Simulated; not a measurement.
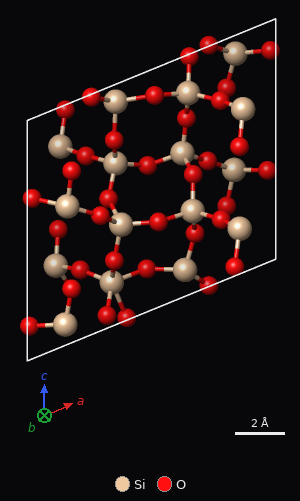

Starting frame of a dynamics run of SiO2 with an interstitial O (49 atoms in the cell). It starts from the last geometry of an earlier run, with fresh velocities. The picture is a ball-and-stick view of the simulation cell, seen along the b axis. Bonds to atoms that aren't drawn are left out.

Theory: DFT LDA, scalar-relativistic, plane waves, PAW.

Set-up: plane-wave cutoff 420 eV; k-point mesh 1 × 1 × 1; Fermi-Dirac smearing 0.05 eV; spin collinear; low-accuracy preset; Langevin thermostat (NVT); set temperature 840 K; time step 1 fs; friction 0.02 per fs. The run takes 300 fs.

Question: Predict how the run goes.

Answer: The mean temperature in the second half is 852 K (standard deviation 91 K). The potential energy still changes at the end, so equilibrium isn't shown. The potential energy in the second half lies on average 29.4 meV per atom above the first frame. In the second half of the run the atoms are, in the root-mean-square, this far from where they began (common drift taken out): O 0.34 Å, Si 0.21 Å. Against the typical shortest distance between atoms in the first frame, about 1.6 Å these are wide excursions, but the first-neighbour bonds of the start all hold: the network flexes, or its layers or units shift against each other, without breaking. Bond changes: one O–O bond forms at about 255 fs.

Along the run (each row but the first and the last is the mean over the interval that it begins):

```csv
time (fs),potential energy (meV/atom),T (K)
0.0,0.0,823
30.0,22.4,803
60.0,27.2,714
90.0,22.9,712
120.0,29.4,826
150.0,37.8,833
180.0,33.6,819
210.0,35.9,824
240.0,23.9,976
270.0,16.1,810
300.0,19.6,829
```

The paths of the atoms:

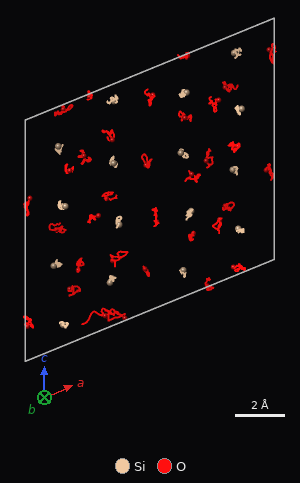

Limits of the set-up: the program's low-accuracy preset was used; the periodic images lie only 7.9 Å apart, so the values are limited by the cell's size.

The run took 25 min on 4 threads of Arm Neoverse V2 (shared host), peak memory 1.1 GiB.

PAW datasets: the set soft_1.
